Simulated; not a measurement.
Start from this file.

```cif
data_structure
_symmetry_space_group_name_H-M 'P 1'
_symmetry_Int_Tables_number 1
_cell_length_a 3.7900
_cell_length_b 3.7900
_cell_length_c 3.9037
_cell_angle_alpha 90.000
_cell_angle_beta 90.000
_cell_angle_gamma 90.000
_cell_volume 56.07
loop_
_atom_site_label
_atom_site_type_symbol
_atom_site_fract_x
_atom_site_fract_y
_atom_site_fract_z
_atom_site_occupancy
V1 V 0.00000 0.00000 0.00000 1
V2 V 0.50000 0.50000 0.00000 1
V3 V 0.50000 0.00000 0.50000 1
V4 V 0.00000 0.50000 0.50000 1
```

**Before looking at a picture, describe the arrangement of atoms.**

The element is vanadium. Strictly the space group is I4/mmm (No. 139, within 0.01 Å). It is a distorted form of a face-centred cubic structure, space group Fm-3m (No. 225) within 0.25 Å: face-centred cubic (Cu type). The cell holds four atoms. Around each V lie twelve V in a cuboctahedral arrangement at 2.68 to 2.72 Å. The bonds build a three-dimensional framework.

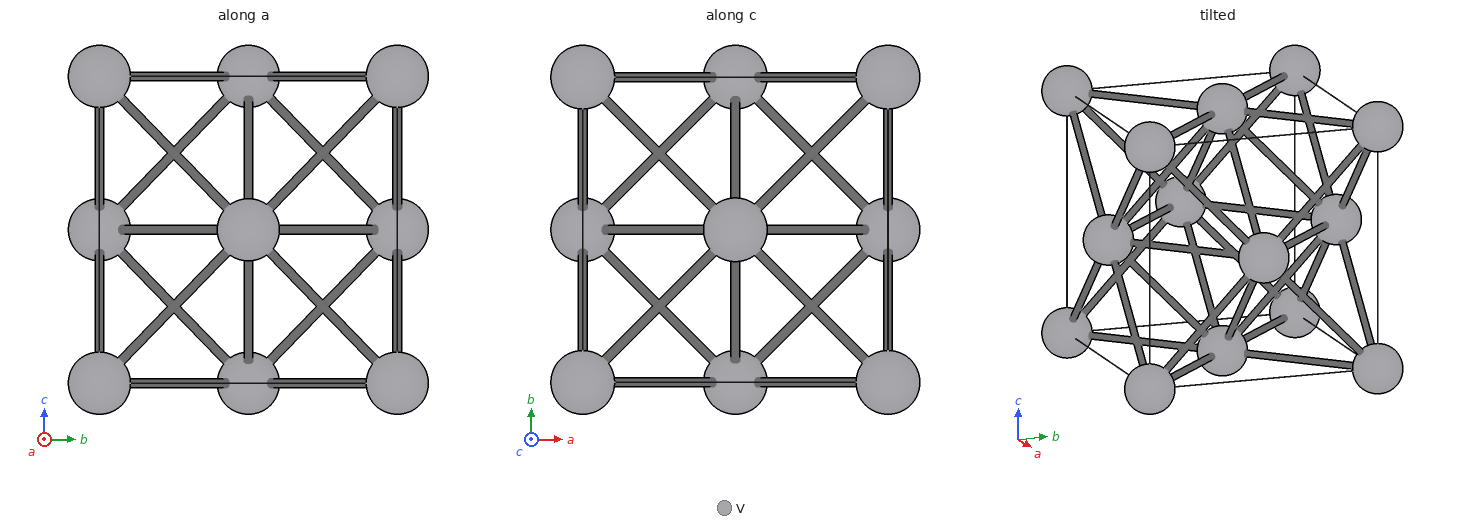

This ball-and-stick model is shown along the a axis, along the c axis and slightly off an axis. The lines enclose the drawn cell (a repeat of the simulation cell); boundary atoms appear with their images.

Starting structure: a structure as deposited in the Crystallography Open Database. The cell was then strained or its atoms displaced on purpose. The program was used for an electronic-structure calculation on it.

The PBE single point behind this took 5.8 s of wall time on one thread (processor not recorded). The program was a development build.
